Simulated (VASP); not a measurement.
**Density-of-states run of MgNi₃C (part 2 of 2)**

Continued. System: MgNi₃C (5 atoms in the cell). Method: Kohn-Sham DFT of a periodic cell, TPSS, VASP PAW PBE potentials, recommended, spin-polarised (VASP 6.6.1); cutoff 520 eV, 7×7×7 k-mesh, tetrahedron occupations, collinear spins. The structure derives from an entry of the Crystallography Open Database.

Geometry of the input (Å; fractional positions):
```
3.8089  0.0000  0.0000
0.0000  3.8089  0.0000
0.0000  0.0000  3.8089
Ni 0.5000  0.5000  0.0000
Ni 0.5000  0.0000  0.5000
Ni 0.0000  0.5000  0.5000
Mg 0.0000  0.0000  0.0000
C  0.5000  0.5000  0.5000
```

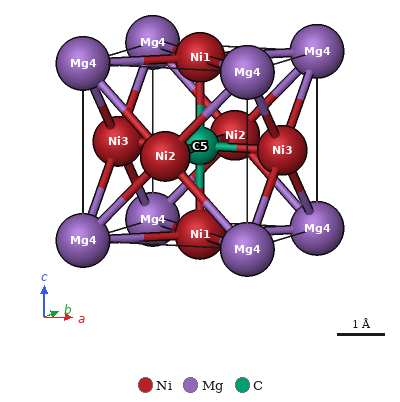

Figure 1. The structure (ball-and-stick view of the cell of the calculation, seen slightly off an axis; atoms are numbered from 1 in the order of the input).

Parts of OUTCAR, continued:
```
 k-point     2 :       0.1429    0.0000    0.0000
  band No.  band energies     occupation
      1      -5.9079      1.00000
      2       1.4300      1.00000
      3       3.4706      1.00000
      4       3.8514      1.00000
      5       3.8542      1.00000
      6       4.3325      1.00000
      7       4.6263      1.00000
      8       4.6317      1.00000
      9       4.6406      1.00000
     10       4.7294      1.00000
     11       6.0037      1.00000
     12       6.2130      1.00000
     13       6.2230      1.00000
     14       6.2702      1.00000
     15       6.2725      1.00000
     16       6.8817      1.00000
     17       7.0139      1.00000
     18       7.0230      1.00000
     19       7.1035      1.05283
     20      10.9592      0.00000
     21      11.9244      0.00000
     22      12.7868      0.00000
     23      13.0502      0.00000
     24      13.0516      0.00000
     25      14.2708      0.00000
     26      18.2008      0.00000
     27      18.2014      0.00000
     28      18.2047      0.00000
     29      21.2536      0.00000
     30      22.4647      0.00000

 k-point     3 :       0.0000    0.1429    0.0000
  band No.  band energies     occupation
      1      -5.9079      1.00000
      2       1.4299      1.00000
      3       3.4716      1.00000
      4       3.8553      1.00000
      5       3.8553      1.00000
      6       4.3254      1.00000
      7       4.6292      1.00000
      8       4.6292      1.00000
      9       4.6415      1.00000
     10       4.7287      1.00000
     11       6.0033      1.00000
     12       6.2129      1.00000
     13       6.2265      1.00000
     14       6.2695      1.00000
     15       6.2695      1.00000
     16       6.8711      1.00000
     17       7.0244      1.00000
     18       7.0244      1.00000
     19       7.1035      1.05340
     20      10.9597      0.00000
     21      11.9257      0.00000
     22      12.7859      0.00000
     23      13.0502      0.00000
     24      13.0502      0.00000
     25      14.2718      0.00000
     26      18.2016      0.00000
     27      18.2016      0.00000
     28      18.2040      0.00000
     29      21.2524      0.00000
     30      22.4649      0.00000

 k-point     4 :       0.2857    0.0000    0.0000
  band No.  band energies     occupation
      1      -5.5994      1.00000
      2       1.2222      1.00000
      3       2.8086      1.00000
      4       3.4912      1.00000
      5       3.4936      1.00000
      6       4.4129      1.00000
      7       4.4351      1.00000
      8       4.8055      1.00000
      9       4.8118      1.00000
     10       5.0550      1.00000
     11       5.9981      1.00000
     12       6.1364      1.00000
     13       6.1541      1.00000
     14       6.2694      1.00000
     15       6.2695      1.00000
     16       6.8820      1.00000
     17       6.9108      1.00000
     18       7.3896      1.05922
     19       7.3959      0.79669
     20      11.0726      0.00000
     21      11.6305      0.00000
     22      13.0324      0.00000
     23      13.2412      0.00000
     24      13.2426      0.00000
     25      16.2622      0.00000
     26      16.4110      0.00000
     27      16.8569      0.00000
     28      16.8580      0.00000
     29      21.4785      0.00000
     30      23.1465      0.00000

 k-point     5 :       0.0000    0.2857    0.0000
  band No.  band energies     occupation
      1      -5.5994      1.00000
      2       1.2219      1.00000
      3       2.8099      1.00000
      4       3.4954      1.00000
      5       3.4954      1.00000
      6       4.4053      1.00000
      7       4.4361      1.00000
      8       4.8079      1.00000
      9       4.8079      1.00000
     10       5.0544      1.00000
     11       5.9976      1.00000
     12       6.1404      1.00000
     13       6.1533      1.00000
     14       6.2674      1.00000
     15       6.2674      1.00000
     16       6.8714      1.00000
     17       6.9107      1.00000
     18       7.3997      1.05421
     19       7.3997      0.78590
     20      11.0736      0.00000
     21      11.6317      0.00000
     22      13.0314      0.00000
     23      13.2408      0.00000
     24      13.2408      0.00000
     25      16.2631      0.00000
     26      16.4102      0.00000
     27      16.8582      0.00000
     28      16.8582      0.00000
     29      21.4776      0.00000
     30      23.1453      0.00000

 [... the levels of 18 k-points are left out ...]

 k-point    24 :       0.2857    0.1429    0.1429
  band No.  band energies     occupation
      1      -5.3555      1.00000
      2       1.3877      1.00000
      3       2.4490      1.00000
      4       2.7924      1.00000
      5       3.2780      1.00000
      6       4.5466      1.00000
      7       4.7138      1.00000
      8       4.8207      1.00000
      9       4.8913      1.00000
     10       5.0860      1.00000
     11       5.9107      1.00000
     12       5.9756      1.00000
     13       6.0652      1.00000
     14       6.3091      1.00000
     15       6.4046      1.00000
     16       6.5276      1.00000
     17       6.9567      1.00000
     18       7.4796      1.00809
     19       7.7929      0.04547
     20      11.0850      0.00000
     21      11.5988      0.00000
     22      11.7586      0.00000
     23      13.1828      0.00000
     24      14.9871      0.00000
     25      15.7052      0.00000
     26      15.8267      0.00000
     27      17.0824      0.00000
     28      18.9296      0.00000
     29      19.4919      0.00000
     30      22.9743      0.00000

 [... further k-points ...]

 spin component 2

 k-point     1 :       0.0000    0.0000    0.0000
  band No.  band energies     occupation
      1      -6.0306      1.00000
      2       1.3719      1.00000
      3       4.2643      1.00000
      4       4.2650      1.00000
      5       4.2650      1.00000
      6       4.2944      1.00000
      7       4.2944      1.00000
      8       4.3013      1.00000
      9       4.6057      1.00000
     10       4.6067      1.00000
     11       6.0027      1.00000
     12       6.0032      1.00000
     13       6.2581      1.00000
     14       6.2614      1.00000
     15       6.2614      1.00000
     16       6.8745      1.00000
     17       6.8745      1.00000
     18       6.8851      1.00000
     19       7.1719      1.00000
     20      10.8057      0.00000
     21      12.7096      0.00000
     22      12.7109      0.00000
     23      12.9547      0.00000
     24      12.9561      0.00000
     25      12.9561      0.00000
     26      19.4011      0.00000
     27      19.4011      0.00000
     28      19.4014      0.00000
     29      21.1732      0.00000
     30      21.1746      0.00000

 k-point     2 :       0.1429    0.0000    0.0000
  band No.  band energies     occupation
      1      -5.9079      1.00000
      2       1.4299      1.00000
      3       3.4712      1.00000
      4       3.8531      1.00000
      5       3.8559      1.00000
      6       4.3278      1.00000
      7       4.6265      1.00000
      8       4.6318      1.00000
      9       4.6412      1.00000
     10       4.7289      1.00000
     11       6.0034      1.00000
     12       6.2129      1.00000
     13       6.2253      1.00000
     14       6.2690      1.00000
     15       6.2713      1.00000
     16       6.8747      1.00000
     17       7.0179      1.00000
     18       7.0269      1.00000
     19       7.1035      1.05340
     20      10.9595      0.00000
     21      11.9253      0.00000
     22      12.7862      0.00000
     23      13.0497      0.00000
     24      13.0511      0.00000
     25      14.2715      0.00000
     26      18.2012      0.00000
     27      18.2018      0.00000
     28      18.2042      0.00000
     29      21.2528      0.00000
     30      22.4650      0.00000

 k-point     3 :       0.0000    0.1429    0.0000
  band No.  band energies     occupation
      1      -5.9079      1.00000
      2       1.4301      1.00000
      3       3.4703      1.00000
      4       3.8520      1.00000
      5       3.8520      1.00000
      6       4.3349      1.00000
      7       4.6289      1.00000
      8       4.6289      1.00000
      9       4.6403      1.00000
     10       4.7297      1.00000
     11       6.0038      1.00000
     12       6.2131      1.00000
     13       6.2219      1.00000
     14       6.2720      1.00000
     15       6.2720      1.00000
     16       6.8852      1.00000
     17       7.0164      1.00000
     18       7.0164      1.00000
     19       7.1035      1.05228
     20      10.9591      0.00000
     21      11.9240      0.00000
     22      12.7872      0.00000
     23      13.0512      0.00000
     24      13.0512      0.00000
     25      14.2705      0.00000
     26      18.2009      0.00000
     27      18.2009      0.00000
     28      18.2049      0.00000
     29      21.2540      0.00000
     30      22.4649      0.00000

 k-point     4 :       0.2857    0.0000    0.0000
  band No.  band energies     occupation
      1      -5.5994      1.00000
      2       1.2220      1.00000
      3       2.8095      1.00000
      4       3.4932      1.00000
      5       3.4956      1.00000
      6       4.4079      1.00000
      7       4.4358      1.00000
      8       4.8050      1.00000
      9       4.8113      1.00000
     10       5.0546      1.00000
     11       5.9978      1.00000
     12       6.1390      1.00000
     13       6.1535      1.00000
     14       6.2680      1.00000
     15       6.2682      1.00000
     16       6.8750      1.00000
     17       6.9107      1.00000
     18       7.3943      1.05731
     19       7.4005      0.78572
     20      11.0733      0.00000
     21      11.6313      0.00000
     22      13.0317      0.00000
     23      13.2405      0.00000
     24      13.2419      0.00000
     25      16.2628      0.00000
     26      16.4105      0.00000
     27      16.8574      0.00000
     28      16.8585      0.00000
     29      21.4779      0.00000
     30      23.1459      0.00000

 k-point     5 :       0.0000    0.2857    0.0000
  band No.  band energies     occupation
      1      -5.5994      1.00000
      2       1.2223      1.00000
      3       2.8082      1.00000
      4       3.4914      1.00000
      5       3.4914      1.00000
      6       4.4155      1.00000
      7       4.4347      1.00000
      8       4.8090      1.00000
      9       4.8090      1.00000
     10       5.0552      1.00000
     11       5.9983      1.00000
     12       6.1351      1.00000
     13       6.1544      1.00000
     14       6.2701      1.00000
     15       6.2701      1.00000
     16       6.8856      1.00000
     17       6.9108      1.00000
     18       7.3905      1.05829
     19       7.3905      0.80762
     20      11.0723      0.00000
     21      11.6301      0.00000
     22      13.0328      0.00000
     23      13.2422      0.00000
     24      13.2422      0.00000
     25      16.2619      0.00000
     26      16.4113      0.00000
     27      16.8571      0.00000
     28      16.8571      0.00000
     29      21.4789      0.00000
     30      23.1464      0.00000

 [... the levels of 18 k-points are left out ...]

 k-point    24 :       0.2857    0.1429    0.1429
  band No.  band energies     occupation
      1      -5.3555      1.00000
      2       1.3876      1.00000
      3       2.4497      1.00000
      4       2.7932      1.00000
      5       3.2785      1.00000
      6       4.5467      1.00000
      7       4.7111      1.00000
      8       4.8208      1.00000
      9       4.8910      1.00000
     10       5.0856      1.00000
     11       5.9106      1.00000
     12       5.9761      1.00000
     13       6.0659      1.00000
     14       6.3077      1.00000
     15       6.4054      1.00000
     16       6.5257      1.00000
     17       6.9558      1.00000
     18       7.4831      1.00649
     19       7.7932      0.04510
     20      11.0852      0.00000
     21      11.5981      0.00000
     22      11.7593      0.00000
     23      13.1827      0.00000
     24      14.9867      0.00000
     25      15.7052      0.00000
     26      15.8264      0.00000
     27      17.0830      0.00000
     28      18.9294      0.00000
     29      19.4918      0.00000
     30      22.9740      0.00000

 [... further k-points ...]

------------------------ aborting loop because EDIFF is reached ----------------------------------------

  FORCE on cell =-STRESS in cart. coord.  units (eV):
  Direction    XX          YY          ZZ          XY          YZ          ZX
  --------------------------------------------------------------------------------------
  -------------------------------------------------------------------------------------
  Total       -0.4532101     -0.4531762     -0.4532101      0.0000000      0.0000000      0.0000000
  in kB      -13.1404858    -13.1395025    -13.1404858      0.0000000      0.0000000      0.0000000
  external PRESSURE =     -13.1401581 kB  Pullay stress =       0.0000000 kB

 VOLUME and BASIS-vectors are now :
 -----------------------------------------------------------------------------
  energy-cutoff  :      520.00
  volume of cell :       55.26
      direct lattice vectors                 reciprocal lattice vectors
     3.808900000  0.000000000  0.000000000     0.262542991  0.000000000  0.000000000
     0.000000000  3.808900000  0.000000000     0.000000000  0.262542991  0.000000000
     0.000000000  0.000000000  3.808900000     0.000000000  0.000000000  0.262542991

 POSITION                                       TOTAL-FORCE (eV/Angst)
 -----------------------------------------------------------------------------------
      1.90445      1.90445      0.00000         0.000000      0.000000      0.000000
      1.90445      0.00000      1.90445         0.000000      0.000000      0.000000
      0.00000      1.90445      1.90445         0.000000      0.000000      0.000000
      0.00000      0.00000      0.00000         0.000000      0.000000      0.000000
      1.90445      1.90445      1.90445         0.000000      0.000000      0.000000
 -----------------------------------------------------------------------------------
    total drift:                                0.000000      0.000000      0.000000

  FREE ENERGIE OF THE ION-ELECTRON SYSTEM (eV)
  ---------------------------------------------------
  free  energy   TOTEN  =       -56.2598734087 eV

  energy  without entropy=      -56.2598734087  energy(sigma->0) =      -56.25987341

 total charge

# of ion       s       p       d       tot
------------------------------------------
    1        0.460   0.569   8.456   9.485
    2        0.460   0.569   8.456   9.485
    3        0.460   0.569   8.456   9.485
    4        0.190   0.170   0.035   0.395
    5        0.898   1.515   0.000   2.413
--------------------------------------------------
tot          2.468   3.393  25.401  31.263

 magnetization (x)

# of ion       s       p       d       tot
------------------------------------------
    1       -0.000  -0.000   0.004   0.003
    2        0.000   0.000  -0.007  -0.007
    3       -0.000  -0.000   0.004   0.003
    4       -0.000   0.000   0.000   0.000
    5        0.000   0.000   0.000   0.000
--------------------------------------------------
tot          0.000   0.000   0.000   0.000
```

CONTCAR:
```
MgNi3C
   3.80890000000000
     0.9999999999999999    0.0000000000000000    0.0000000000000000
     0.0000000000000000    0.9999999999999999    0.0000000000000000
     0.0000000000000000    0.0000000000000000    0.9999999999999999
  Ni              Mg              C
     3     1     1
Direct
     0.5000000000000000    0.5000000000000000    0.0000000000000000
     0.5000000000000000    0.0000000000000000    0.5000000000000000
     0.0000000000000000    0.5000000000000000    0.5000000000000000
     0.0000000000000000    0.0000000000000000    0.0000000000000000
     0.5000000000000000    0.5000000000000000    0.5000000000000000

  0.00000000E+00  0.00000000E+00  0.00000000E+00
  0.00000000E+00  0.00000000E+00  0.00000000E+00
  0.00000000E+00  0.00000000E+00  0.00000000E+00
  0.00000000E+00  0.00000000E+00  0.00000000E+00
  0.00000000E+00  0.00000000E+00  0.00000000E+00
```

Results in brief:

```csv
quantity,value
outcome,converged
space group (tolerance 0.01 Å),Pm-3m (221)
electrons treated,36
free energy,−56.2599 eV
Fermi energy of the self-consistent step,7.596 eV
gap on the k-point mesh,none (metallic)
net moment of the cell,0.00 μB
pressure,−1.31 GPa
largest force (length of the vector),under 0.001 eV/Å
hardware,"1 thread of AMD EPYC (Zen 5), 450 GiB of memory available, shared host"
wall time,7.4 min
peak memory,0.23 GiB
```
